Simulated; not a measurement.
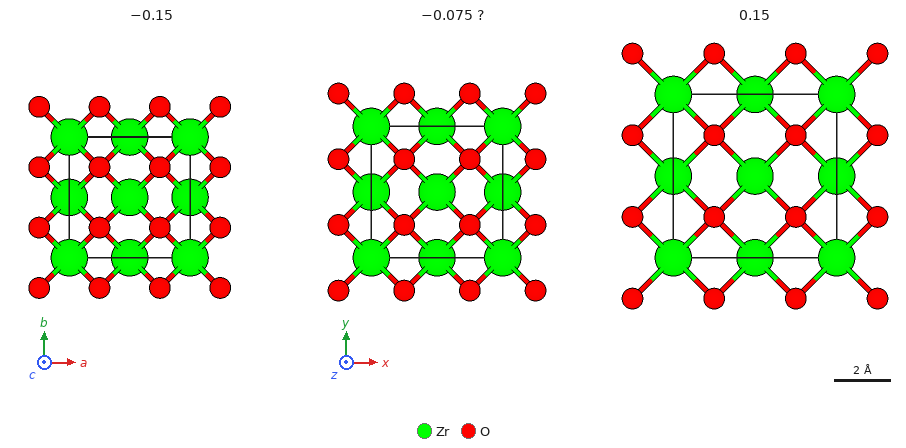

A crystal of ZrO2 (Fm-3m): the cell is strained equally along x and y, with the atoms kept at their fractional coordinates. x, y and z are the Cartesian axes of the input. The picture is a ball-and-stick view of the conventional cell (4 times the calculation's cell), seen along the c axis. Lengths and directions refer to the drawn axes.

Method: DFT PBE, scalar-relativistic, plane waves, PAW. Settings: plane-wave cutoff 420 eV; k-point mesh 8 × 8 × 8; occupations gaussian; smearing width 0.05 eV; no spin polarisation. Energies (free energies at the smearing named) are counted from the relaxed crystal.

| strain | E − E(ref) (meV/atom) |
| --- | --- |
| −0.1500 | 1384 |
| −0.1125 | 709 |
| −0.0750 | ? |
| −0.0375 | 66 |
| 0.0000 | 0 |
| 0.0375 | 55 |
| 0.0750 | 204 |
| 0.1125 | 422 |
| 0.1312 | 551 |
| 0.1500 | 692 |

**One row is withheld. What is its energy?**

A straight line between the two neighbours gives 388 meV/atom. A cubic through the four nearest rows (−0.1500, −0.1125, −0.0375, 0.0000) gives, with Lagrange weights, (−0.1667)(1384) + (0.6667)(709) + (0.6667)(66) + (−0.1667)(0) = 286 meV/atom. The calculation gives 288 meV/atom, so the cubic is 2 meV/atom too low and the straight line 100 meV/atom too high, as the curve bends upwards here.

The whole profile:

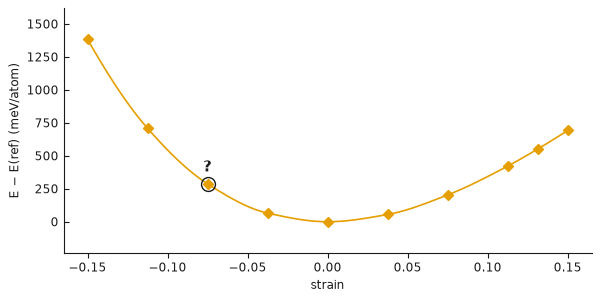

Run times: 10 of the runs behind this (PBE single point; inputs of 3 atoms) took 0.71 to 1.7 s of wall time each (median 1.5 s), on 1 to 2 threads of AMD EPYC 7R43 (Zen 3) or Arm Neoverse V2. Launch command of the longest: `dft run input.yaml --threads 1 --pin off --max-ram 2560MiB --backend cpu --events-out ev --progress --plain --runs-dir out`. The hosts were shared, and the program was a development build.
